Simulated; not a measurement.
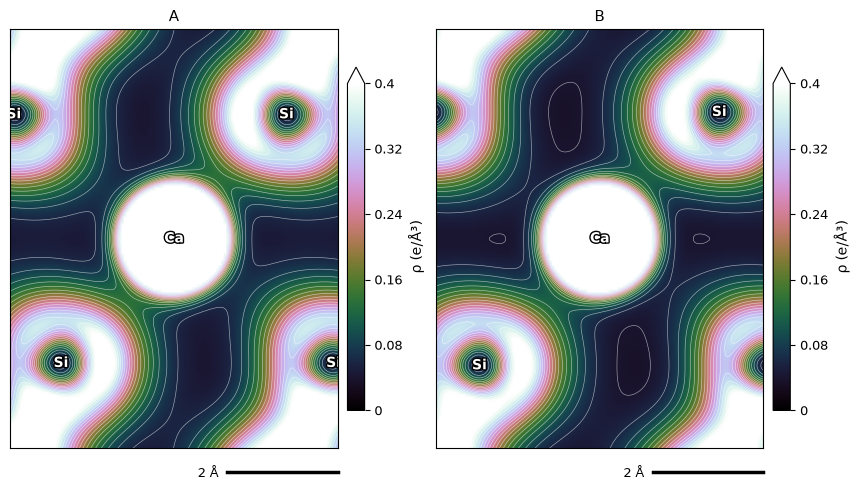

CaSi$_{2}$. The valence pseudo-density of two cells that differ in size and shape, on the (110) plane of each (indices in the axes of the calculation cell), at one length scale and on one colour scale; one has 21.6 and the other 23.7 Å³ an atom.

The calculation used DFT PBE, scalar-relativistic, plane waves, PAW.

In a PAW calculation such maps are meaningful between the atoms, not at the nuclei.

The larger cell:

```cif
data_structure
_symmetry_space_group_name_H-M 'P 1'
_symmetry_Int_Tables_number 1
_cell_length_a 3.9671
_cell_length_b 3.9671
_cell_length_c 5.2236
_cell_angle_alpha 90.000
_cell_angle_beta 90.000
_cell_angle_gamma 120.000
_cell_volume 71.20
loop_
_atom_site_label
_atom_site_type_symbol
_atom_site_fract_x
_atom_site_fract_y
_atom_site_fract_z
_atom_site_occupancy
Ca1 Ca 0.00000 0.00000 0.00000 1
Si1 Si 0.33333 0.66667 0.41512 1
Si2 Si 0.66667 0.33333 0.58488 1
```

The smaller cell: a = 3.894 Å, b = 3.894 Å, c = 4.929 Å, α = 90.00°, β = 90.00°, γ = 120.00°.

> Which is the denser cell? Describe the effect of the change.

Panel A is the smaller cell, by 9 % in volume. From the larger cell to the smaller, the shortest Ca–Si contact goes from 3.15 to 3.03 Å, and the density at its midpoint from 0.12 to 0.14 e/Å³; the pressure goes from −4.5 to 0.0 GPa.

Wall-clock times with 3 atoms in the input: PBE fixed-volume relaxation, 28 s on one thread (processor not recorded); PBE cell relaxation, 33 s on one thread of Intel Xeon Platinum 8375C (Ice Lake). Launch command: `dft run input.yaml --threads 1 --pin off --max-ram 2560MiB --backend cpu --events-out ev --progress --plain --runs-dir out`. This isn't a like-for-like benchmark. Some hosts were shared, and the program was a development build.
